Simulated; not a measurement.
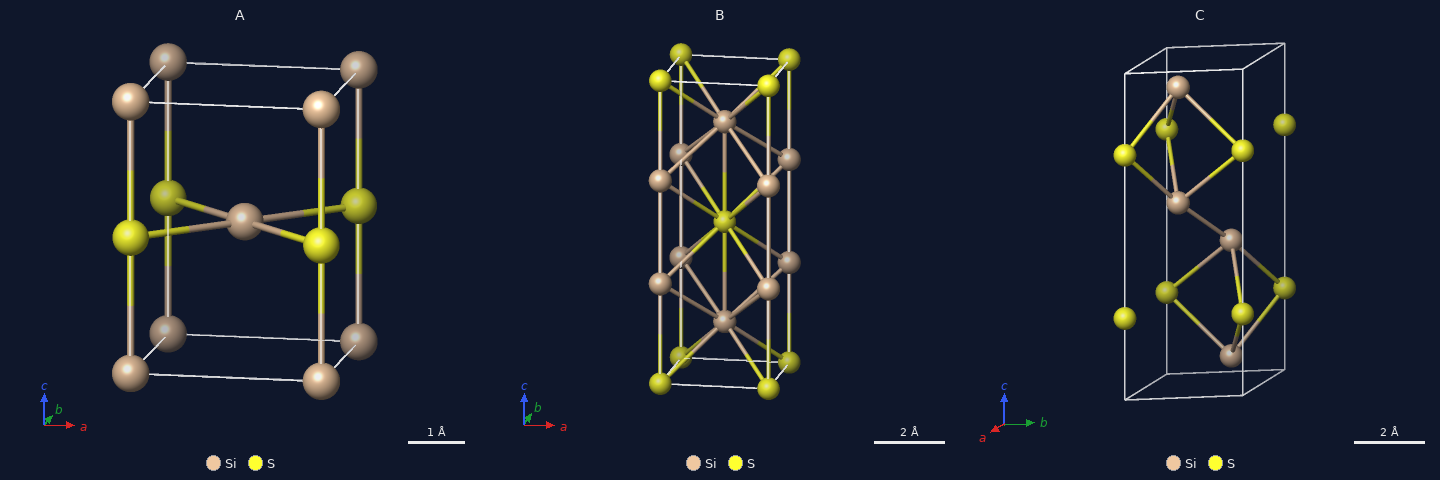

Three structures of Si2S, each relaxed to rest (conventional cells in solid outline, small ones repeated, each panel with its own scale). Method: DFT PBE, scalar-relativistic, plane waves, PAW, without spin polarisation.

Question: Name the structure in each panel.

Answer: A: 3 atoms a cell on a primitive tetragonal lattice, P4/mmm; B: 6 atoms a cell on a body-centred tetragonal lattice, I4/mmm; C: 6 atoms a cell on a primitive hexagonal lattice, P6_3/mmc.

Question: Rank them by energy, lowest first.

Answer: C, then B (+225 meV/atom) and A (+469 meV/atom), energies at zero smearing.

Question: Collect the results in a table.

Answer:
| panel | structure | E − E(lowest) (meV/atom) | volume (Å³/atom) | gap (eV) |
| --- | --- | --- | --- | --- |
| C | P6_3/mmc | 0 | 16.3 | metal |
| B | I4/mmm | 225 | 15.4 | metal |
| A | P4/mmm | 469 | 20.2 | metal |

Some of these may be structure types tried for this composition rather than known phases, and the most stable form need not be among them. Gaps are taken on the k-mesh, the band path or extra points of each run.

Time and hardware: 3 timed runs behind this (PBE cell relaxation; inputs of 3 to 6 atoms) took 31 s to 2.3 min of wall time each, on one thread of various Arm Neoverse and Intel Xeon processors. The hosts were shared, so the times are rough. The program was a development build.
